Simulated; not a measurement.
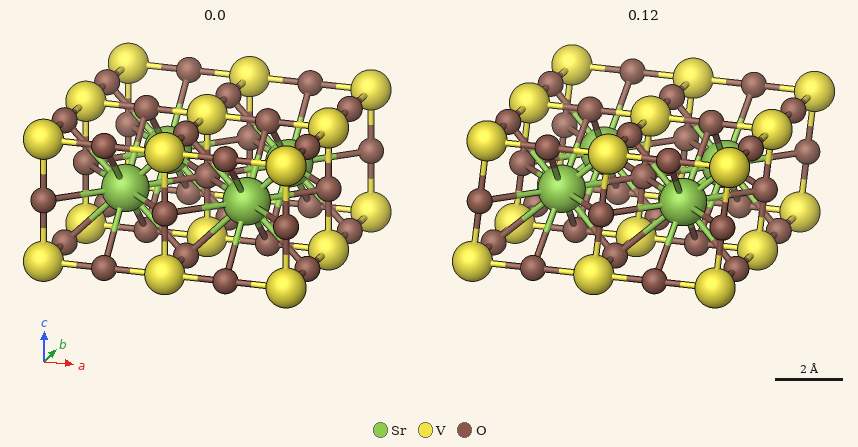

Crystalline SrVO3 (set up in Pm-3m), under shear of c along a (cell held, atoms fixed by symmetry), with energies (extrapolated to zero smearing) counted from the relaxed crystal, which is the row at zero. The picture shows the first and the last member. A ball-and-stick model of the cell of the calculation, repeated 2 × 2 × 1 with one cell outlined, seen slightly off an axis.

Computed with an electronic-structure code: DFT PBE, scalar-relativistic, plane waves, PAW. Set-up: plane-wave cutoff 420 eV; k-point mesh 10 × 10 × 10; occupations gaussian; smearing width 0.1 eV; collinear spin.

```tsv
strain	energy (meV/atom)	a (Å)	c (Å)
0.0	0.00	3.859	3.859
0.02	1.67	3.859	3.860
0.04	6.64	3.859	3.862
0.06	?	?	?
0.08	26.62	3.859	3.871
0.12	60.26	3.859	3.887
```

Fill in the missing row.

Answer. A parabola through three neighbouring rows (0.02, 0.04, 0.08) gives, with Lagrange weights, (−0.3333)(1.67) + (1.0000)(6.64) + (0.3333)(26.62) = 14.96 meV/atom. The calculation gives 14.94 meV/atom (a = 3.859 Å, c = 3.866 Å). The estimate is 0.02 meV/atom too high. From the first member to the last: O–Sr 2.729 → 2.897 Å, O–Sr 2.729 → 2.570 Å, Sr–V 3.342 → 3.481 Å.

The whole series:

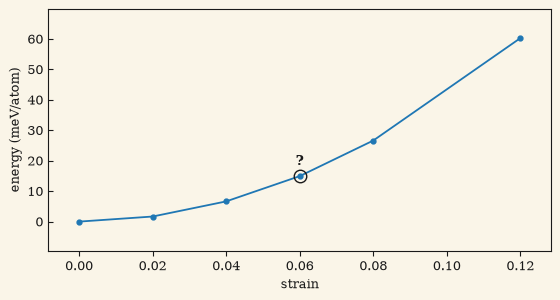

The cells carry a magnetic moment (0.3 to 0.2 μB per cell, summed over the sites, first to last member); only the order that this cell allows was tried.

Whether another phase lies lower wasn't checked.

Cost: 6 of the runs behind this (PBE single point; inputs of 5 atoms) needed 26 s to 3.4 min of wall time each (median 2.4 min), on one thread of Arm Neoverse N1. Launch command: `dft run input.yaml --threads 1 --pin off --max-ram 2560MiB --backend cpu --events-out ev --progress --plain --runs-dir out`. The hosts were shared with other jobs. The program was a development build.
